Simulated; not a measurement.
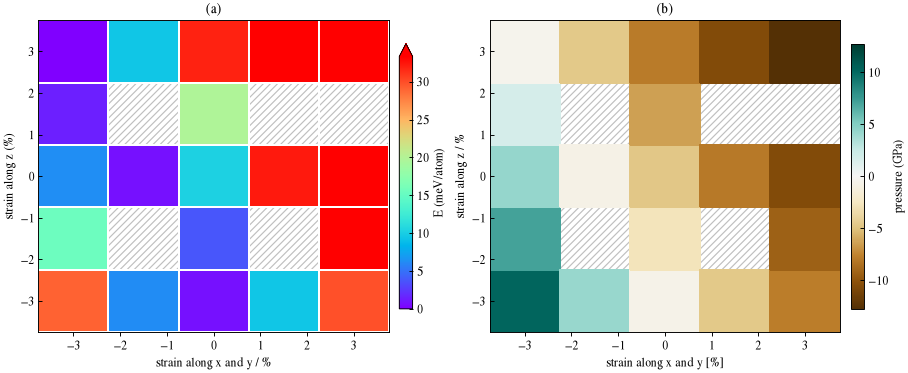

Au (Im-3m, No. 229; 1 atom in the cell). The cell is strained homogeneously, by one strain along x and y and another along z, with fractional coordinates fixed (x, y and z along the cube axes). The first coordinate is: strain along x and y; the second: strain along z. The scan uses a 5 × 5 grid. At 5 points there is no value. Energies: meV/atom, counted from the lowest grid point. The reference cell is the one listed in the database, not relaxed at this level. Level of theory: DFT r2SCAN, scalar-relativistic, plane waves, PAW. Settings: cutoff 500 eV, k-mesh 20×20×20, gaussian smearing 0.15 eV, no spin polarisation.

Panel (a) is the energy and panel (b) the computed pressure on the same grid.

In the figure: one coloured cell a grid point, one colour for all values above the top of the scale, hatched blanks where no value was computed.

**How does the pressure vary over the map, and what is it at the lowest grid point?**

It runs from −12.7 GPa at strain along x and y = 3.0 %, strain along z = 3.0 % to 10.2 GPa at strain along x and y = −3.0 %, strain along z = −3.0 %. At the lowest grid point, strain along x and y = −3.0 %, strain along z = 3.0 %, it is −0.5 GPa. That point lies on the edge of the scan.
